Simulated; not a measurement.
Input

```
crystal:
  lattice:
    - [2.6453171933, 1.5272745936, 4.7380783119]
    - [-2.6453171933, 1.5272745936, 4.7380783119]
    - [0.0, -3.0545491873, 4.7380783119]
  atoms:
    - { symbol: Li, position: [0.7130181942, 0.7130181942, 0.7130181942] }
    - { symbol: Li, position: [0.2130181942, 0.2130181942, 0.2130181942] }
    - { symbol: Ta, position: [-0.000328692, -0.000328692, -0.000328692] }
    - { symbol: Ta, position: [0.499671308, 0.499671308, 0.499671308] }
    - { symbol: O, position: [0.7742693688, 0.366602813, 0.158239326] }
    - { symbol: O, position: [0.866602813, 0.2742693688, 0.658239326] }
    - { symbol: O, position: [0.658239326, 0.866602813, 0.2742693688] }
    - { symbol: O, position: [0.2742693688, 0.658239326, 0.866602813] }
    - { symbol: O, position: [0.366602813, 0.158239326, 0.7742693688] }
    - { symbol: O, position: [0.158239326, 0.7742693688, 0.366602813] }
kpoints:
  mp_grid: { grid: [6, 6, 6] }
  band_path:
    path:
      - [0.0, 0.0, 0.0]
      - [-0.5, -0.5, -0.5]
      - [-0.5, -0.2359356042, -0.7640643958]
      - [-0.2359356042, 0.2359356042, -0.5]
      - [0.0, 0.0, -0.5]
      - [0.0, 0.3679678021, -0.3679678021]
      - [-0.3679678021, 0.0, -0.6320321979]
      - [-0.5, 0.0, -0.5]
      - [-0.020833, -0.020833, -0.020833]
      - [-0.052083, -0.052083, 0.010417]
    npoints: 1
hamiltonian:
  xc: r2scan
scf:
  occupations: { method: fixed }
  n_extra_bands: 6
output:
  forces: true
  stress: true
  eigenvalues: true
  write_density: true
  write_potential: true
  elf: true
  volumetric_format: npy
```

Launched as:

```sh
dft run input.yaml --threads 2 --pin off --max-ram 20275MiB --backend cpu --events-out ev --progress --plain --runs-dir out
```

Below, planes, directions and counts refer to the conventional cell (a = 5.29 Å, b = 5.29 Å, c = 14.21 Å, α = 90.00°, β = 90.00°, γ = 120.00°).

Space group R3c; a structure from a database of computed crystals, not necessarily the ambient phase; started from the database structure prototype, which need not be the ambient phase; changed on purpose from its base cell (hydrostatic strain +3.0%); computed pressure about −9 GPa in this cell.

Method: DFT, r2SCAN, plane waves, PAW.

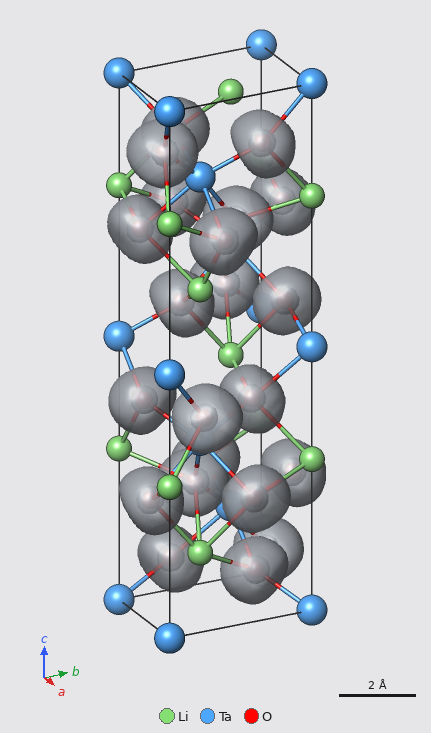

LiTaO$_{3}$. Isosurface of the electron localisation function at 0.7 (grey), seen slightly off an axis. Core shells and regions of very low density are left out. Sticks mark near contacts.

Q: Identify the bonds, lone pairs and shells in this picture.

A: The ELF exceeds this value in 18 regions wrapped around O (the valence shell of each), counted in one cell of 30 atoms. Any copies at cell faces, edges or corners count once. Profiles from the grid: Ta–O (1.91 Å): the ELF peaks at about 0.80 in the valence shell of O, 0.6 Å from its nucleus, and drops to about 0.25 between the two atoms; no localised pair shows between them. Li–O (2.23 Å): the ELF peaks at about 0.85 in the valence shell of O, 0.6 Å from its nucleus, and falls to about 0 next to Li (a largely ionic contact).

Timing: the r2SCAN single point behind this (10 atoms in its input) took 12 s (wall time) on 2 threads of AMD EPYC 7R13 (Zen 3), with a peak memory of 0.99 GiB. The host was shared, so the time is rough. The program was a development build.
